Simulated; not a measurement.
Al2O3

The calculation's input:

```
crystal:
  lattice:
    - [4.5925858775, 0.0, 0.0]
    - [0.0, 9.5731209242, 0.0]
    - [0.0, 0.0, 2.9745878627]
  atoms:
    - { symbol: Al, position: [0.4138788218, 0.3309999354, 0.4949572846] }
    - { symbol: Al, position: [0.5861211782, 0.6690000646, 0.5050427154] }
    - { symbol: Al, position: [0.9138788218, 0.1690000646, -0.0050427154] }
    - { symbol: Al, position: [0.0861211782, 0.8309999354, 0.0050427154] }
    - { symbol: O, position: [0.7315553874, 0.2226862106, 0.4950361616] }
    - { symbol: O, position: [0.0, 0.0, 0.0] }
    - { symbol: O, position: [0.7684446126, 0.7226862106, 0.0049638384] }
    - { symbol: O, position: [0.2315553874, 0.2773137894, -0.0049638384] }
    - { symbol: O, position: [0.2684446126, 0.7773137894, 0.5049638384] }
    - { symbol: O, position: [0.5, 0.5, 0.5] }
basis:
  ecutwfc: 420
kpoints:
  mp_grid: { grid: [6, 4, 8] }
hamiltonian:
  xc: lda
scf:
  occupations: { method: gaussian, width: 0.05 }
output:
  forces: true
  stress: true
  eigenvalues: true
  write_density: true
  write_potential: true
  elf: true
  volumetric_format: npy
```

Launched as:

```sh
dft run input.yaml --threads 2 --pin off --max-ram 5120MiB --backend cpu --events-out ev --progress --plain --runs-dir out
```

Below, planes, directions and counts refer to the conventional cell (a = 2.97 Å, b = 9.57 Å, c = 5.47 Å, α = 90.00°, β = 122.93°, γ = 90.00°).

Space group P2₁/c; a cell that goes back to a database of computed crystals (as listed there, or changed since), not necessarily the ambient phase.

Level of theory: DFT LDA, scalar-relativistic, plane waves, PAW.

The density is the valence pseudo-density of a PAW calculation; it isn't the true density close to the nuclei.

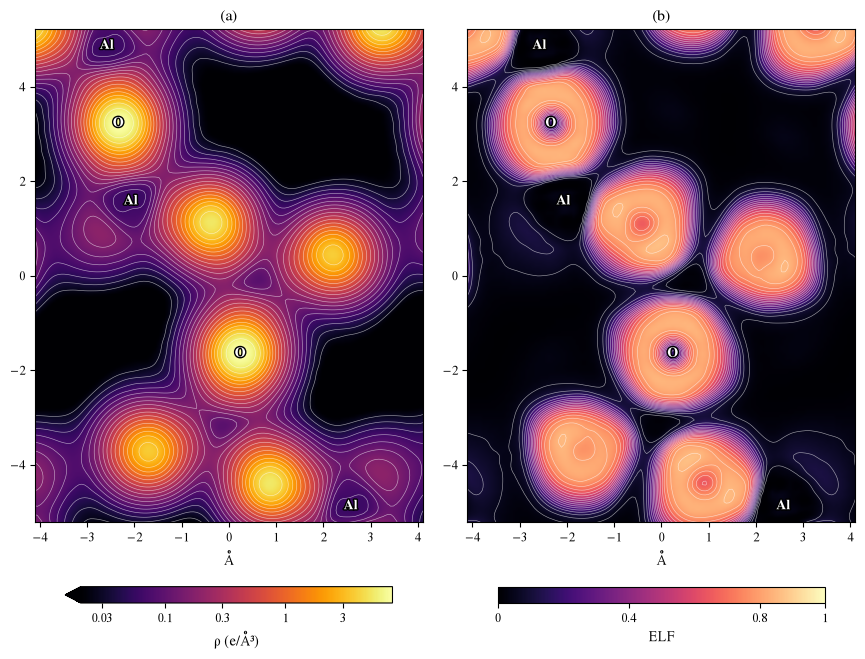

Figure 1. (a) valence electron density; (b) electron localisation function on the (111) plane of the conventional cell.

> Read the bonding off the picture.

The section cuts through Al and O sites. Atoms just off the plane (Al, 0.6 Å away and O, 0.3 Å away) can leave unmarked features too. Al–O (1.67 Å): ρ at the midpoint is about 0.93 e/Å³; the ELF peaks at about 0.85 in the valence shell of O, 0.7 Å from its nucleus, and is about 0.80 at the midpoint. Between the atoms the lowest density in this plane is 0.004 e/Å³. The ELF also peaks beside O, away from the bonds: lone-pair regions.

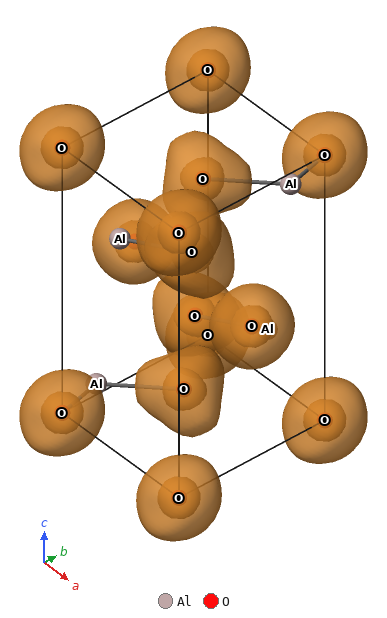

Figure 2. Isosurface of the ELF at 0.75 (orange), seen slightly off an axis. Only the valence region is drawn (cores and ρ < 0.01 e/Å³ removed). Sticks mark near contacts.

> Where are the electrons localised?

The surface consists of six regions on O in which the atom's valence shell and bonds are merged, counted in one cell of 10 atoms. Any copies at cell faces, edges or corners count once. Along the contacts the grid gives the following. Al–O (1.78 Å): the ELF peaks at about 0.85 in the valence shell of O, 0.7 Å from its nucleus, and is about 0.85 at the midpoint.

> Does the calculation make it a metal, or give it a gap?

It is gapped, with a Kohn–Sham gap of 3.5 eV at the computed k-points (the band edges may lie off the mesh, which would make the gap smaller).

A run of the LDA single point behind this (10 atoms in its input) took 12 s of wall time on 2 threads of Intel Xeon Platinum 8488C (Sapphire Rapids), with a peak memory of 0.59 GiB. The host was shared, and the program was a development build.
